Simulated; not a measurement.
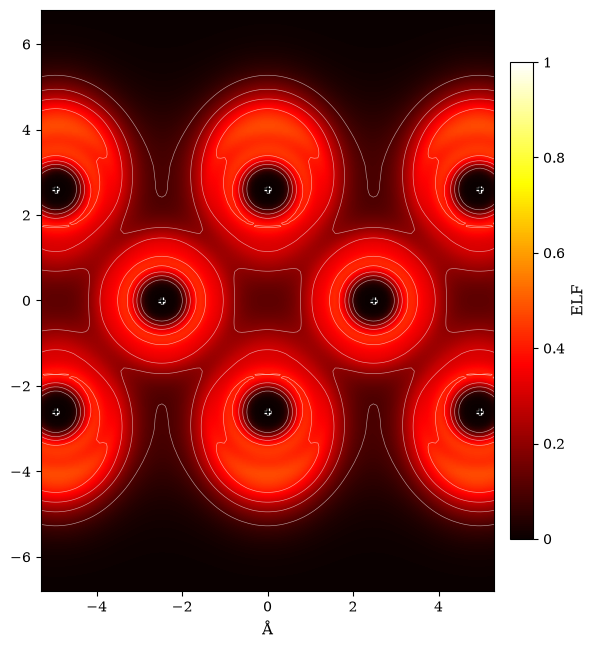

The ELF on a plane through atoms (crosses mark nuclei in the plane).

Computed with DFT PBE+D3(BJ), scalar-relativistic, plane waves, PAW.

Candidates:
A. As (slab), a = 3.78 Å, b = 3.78 Å, c = 25.01 Å, α = 90.00°, β = 90.00°, γ = 120.00°. 
B. As₆CO (slab), a = 3.78 Å, b = 3.78 Å, c = 28.16 Å, α = 90.00°, β = 90.00°, γ = 120.00°. 
C. Pb (slab), a = 7.01 Å, b = 7.01 Å, c = 20.96 Å, α = 90.00°, β = 90.00°, γ = 90.00°. 

Which candidate gave the map?

Candidate C: Pb on the (110) plane of the calculation cell, a cut from vacuum to vacuum, which holds Pb. Pb–Pb (3.59 Å): the ELF is about 0.20 at the midpoint (no shared electron pair shows on this line).

Run times: 3 timed runs behind this (PBE+D3(BJ) relaxation) took 26 s to 3.1 min of wall time each, on 1 to 4 threads of Intel Xeon 6975P-C (Granite Rapids). Shared hosts; development build.
